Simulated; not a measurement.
**Band-structure calculation, with input and output: TaRu (part 1 of 3)**

System: TaRu (slab, 16 atoms in the cell).
Method: DFT PBE, spin-orbit coupling, plane waves, PAW.

The structure derives from an entry of the Crystallography Open Database. It belongs to a series of runs on one base structure; here: bands of the relaxed slab with spin-orbit coupling. Figures and captions count atoms from 1; the log counts them from 0 in places.

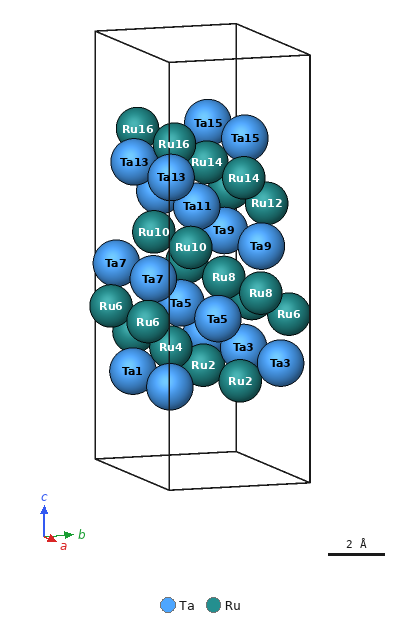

Figure 1. The input geometry (spheres-only view of the 2 × 1 repeat of the cell, with the vacuum cut short, seen slightly off an axis; atoms are numbered from 1 in the order of the input). An atom can appear more than once, as a periodic image.

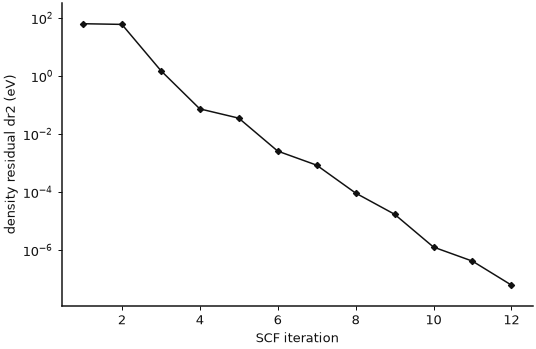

Figure 2. Convergence of the self-consistent field: density residual dr2 against the SCF iteration. The residual falls at every step.

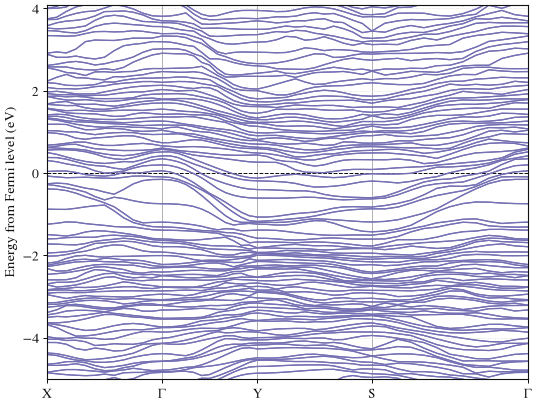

Figure 3. Band structure along X–Γ–Y–S–Γ, with energies from the Fermi level. Bands cross the Fermi level: a metal at this level of theory.

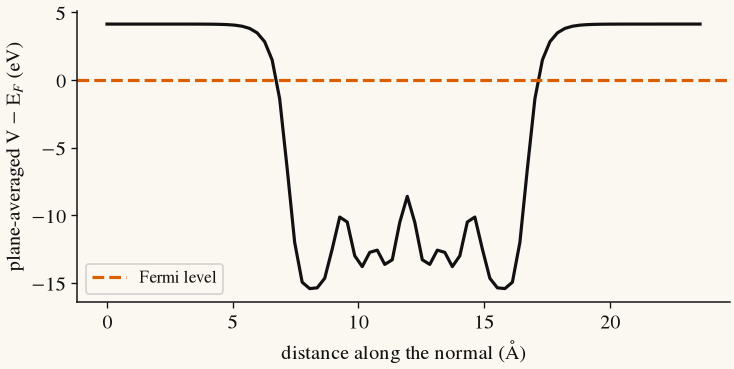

Figure 4. Plane average of the electrostatic potential energy of an electron across the cell, from the Fermi level. The vacuum level lies 4.14 eV above the Fermi level.

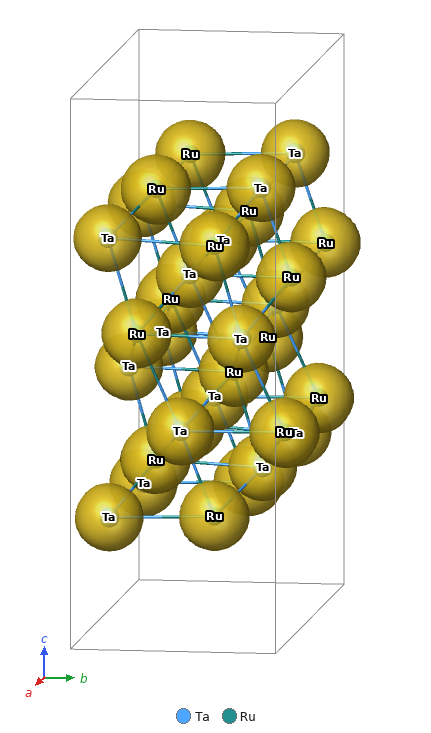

Figure 5. Isosurface of the valence pseudo-density at 1 e/Å³ (yellow), seen slightly off an axis. Sticks mark near contacts. At this value the density breaks into separate islands; it holds about 70 % of the electrons treated as valence (semicore included). It is pinched off along the Ta–Ru (2.50 Å), Ta–Ru (2.55 Å), Ta–Ru (2.63 Å) and Ta–Ru (2.71 Å) contacts. On the grid the lowest density along these lines, outside the cores, is 0.59 e/Å³ (Ta–Ru, 2.50 Å), 0.54 e/Å³ (Ta–Ru, 2.55 Å), 0.46 e/Å³ (Ta–Ru, 2.63 Å) and 0.41 e/Å³ (Ta–Ru, 2.71 Å). The fields are those of the smooth PAW valence density.

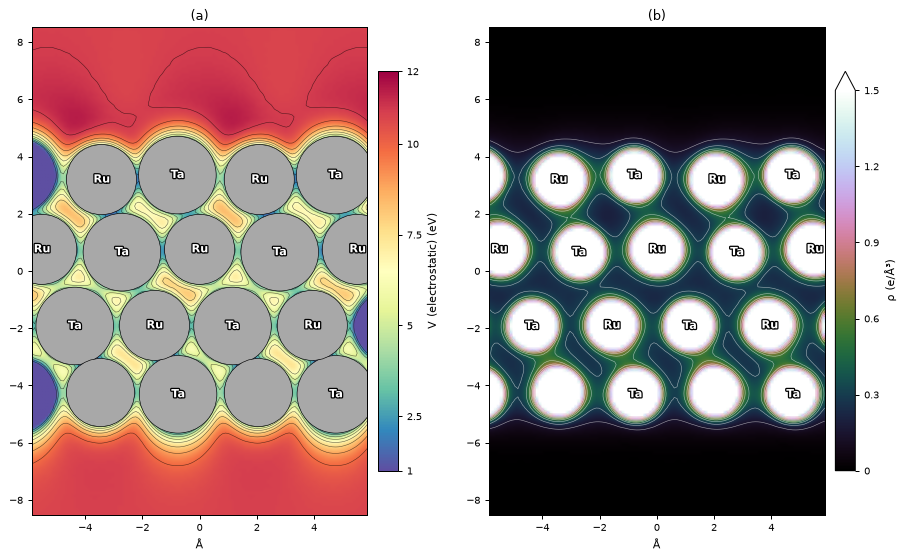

Figure 6. (a) electrostatic potential energy of an electron; (b) valence charge density (pseudo) on the (100) plane of the calculation cell, a cut from vacuum to vacuum. Grey discs, where drawn, cover atomic cores. Atoms in the plane: Ta and Ru. Ta–Ru (2.55 Å): the density is about 0.54 e/Å³ at the midpoint. Ta–Ru (2.64 Å): ρ at the midpoint is about 0.46 e/Å³. Ta–Ru (2.71 Å): ρ is about 0.41 e/Å³ halfway. Ta–Ru (2.79 Å): the density is about 0.33 e/Å³ at the midpoint. Ta–Ru (2.80 Å): ρ is about 0.32 e/Å³ halfway. The density dies away to nearly zero in the vacuum.

These pictures come from the run below.

**The input**
```yaml
crystal:
  lattice:
    - [4.5886137093, 0.0, 0.0]
    - [-0.5171399633, 5.4890028381, 0.0]
    - [0.0, 0.0, 23.8855007577]
  atoms:
    - { symbol: Ta, position: [0.5691818275, 0.1185853285, 0.319588376] }
    - { symbol: Ru, position: [0.5415330725, 0.6250734895, 0.3222243589] }
    - { symbol: Ta, position: [0.0509021038, 0.7780280646, 0.3597041705] }
    - { symbol: Ru, position: [0.0594990302, 0.2597056532, 0.3662996126] }
    - { symbol: Ta, position: [0.5573209444, 0.4628399201, 0.4195864236] }
    - { symbol: Ru, position: [0.5517120829, 0.9679890214, 0.420449131] }
    - { symbol: Ta, position: [0.0735352795, 0.1311909024, 0.4725149627] }
    - { symbol: Ru, position: [0.0521031535, 0.637472087, 0.4683332017] }
    - { symbol: Ta, position: [0.5837010951, 0.7639825459, 0.5274846045] }
    - { symbol: Ru, position: [0.6051365459, 0.2577036854, 0.5316667137] }
    - { symbol: Ta, position: [0.0999159646, 0.4323360431, 0.5804135843] }
    - { symbol: Ru, position: [0.1055241233, 0.9271877017, 0.5795510454] }
    - { symbol: Ta, position: [0.6063356433, 0.1171472249, 0.6402957955] }
    - { symbol: Ru, position: [0.5977368846, 0.6354683142, 0.6337004258] }
    - { symbol: Ta, position: [0.0880552309, 0.7765905703, 0.6804116803] }
    - { symbol: Ru, position: [0.1157047477, 0.2701009612, 0.6777759133] }
basis:
  ecutwfc: 420
kpoints:
  mp_grid: { grid: [8, 7, 1] }
  band_path:
    path: [[0.5, 0, 0], [0, 0, 0], [0, 0.5, 0], [0.5, 0.5, 0], [0, 0, 0]]
    npoints: 12
hamiltonian:
  xc: pbe
scf:
  occupations: { method: gaussian, width: 0.1 }
  n_extra_bands: 76
output:
  forces: true
  eigenvalues: true
  populations: true
  fatbands: true
  write_density: true
  write_potential: true
  elf: true
  volumetric_format: npy
magnetization:
  noncollinear: true
  spin_orbit: true
efield:
  axis: 3
  dipole_correction: true
  ramp_width: 0.04
```

Launch command:
```bash
dft run input.yaml --threads 8 --pin off --max-ram 15360MiB --backend cpu --events-out ev --progress --plain --runs-dir out
```

**The program's output**
```
scf.n_extra_bands = 76 over 232 filled bands (N_el = 232.0): the run solves 308 bands
Engine: dft, x86_64-unknown-linux-gnu
Pseudopotentials: kind: paw_fr
Pseudopotential: Ta, paw_fr, valence charge 13, recommended cutoff 420 eV (normal), Ta.paw#standard-fr
Pseudopotential: Ru, paw_fr, valence charge 16, recommended cutoff 420 eV (normal), Ru.paw#standard-fr
Functional definition: PBE
  parameter kappa = 0.804
  parameter beta = 0.06672455060314922
  exchange = pbe_x(kappa = kappa, mu = beta*pi^2/3)
  correlation = pbe_c(beta = beta)
non-collinear run that drives no moment, with spin-orbit: no starting moment large enough to seed its density (crystal.atoms[].spin), no starting occupations that ask for one, no magnetisation constraint and no magnetic field, so the semilocal B_xc is pinned to zero
Crystal: 16 atoms, lattice volume = 601.602 Å³
Basis set: ecut = 420 eV, 11789 PW (Γ), exchange–correlation on 64×80×320 points (8 copies of the dense FFT grid, shifted against one another)
Bands: 308, of which v1, the nominal top of the filled ones, is band 232 counted from 1 (231 counted from 0)
Symmetry: 1 space group operations + 1 with time reversal
k-points: 29 of 56 (time reversal used)
Projection manifold: j_resolved (fully-relativistic pseudo-atomic orbitals)
Non-local potential: Ta, projectors of the file, l = 0: 3, l = 1: 4, l = 2: 4, l = 3: 2
Non-local potential: Ru, projectors of the file, l = 0: 3, l = 1: 4, l = 2: 4, l = 3: 2
PAW form: soft (Blöchl's): semilocal exchange-correlation on the pseudo side does not see the compensation charge
PAW one-centre angular grid: Ta, 590 points (default); XC on 64 Gauss nodes
PAW one-centre angular grid: Ru, 590 points (default); XC on 64 Gauss nodes
Initial density: superposition of atomic densities (neutral atoms: chi_scale 0, normalization atom)
Initial wavefunctions: pseudopotential atomic-orbital guess
Functional: x = pbe(κ = 0.804, μ = 0.2195149727645171), c = pbe(β = 0.06672455060314922)
```

Run time: the PBE single point with spin-orbit coupling behind this (16 atoms in its input) took 17 min (wall time) on 8 threads of Intel Xeon at 2.6 GHz (Ice Lake), with a peak memory of 14 GiB. The host was shared, and the program was a development build.
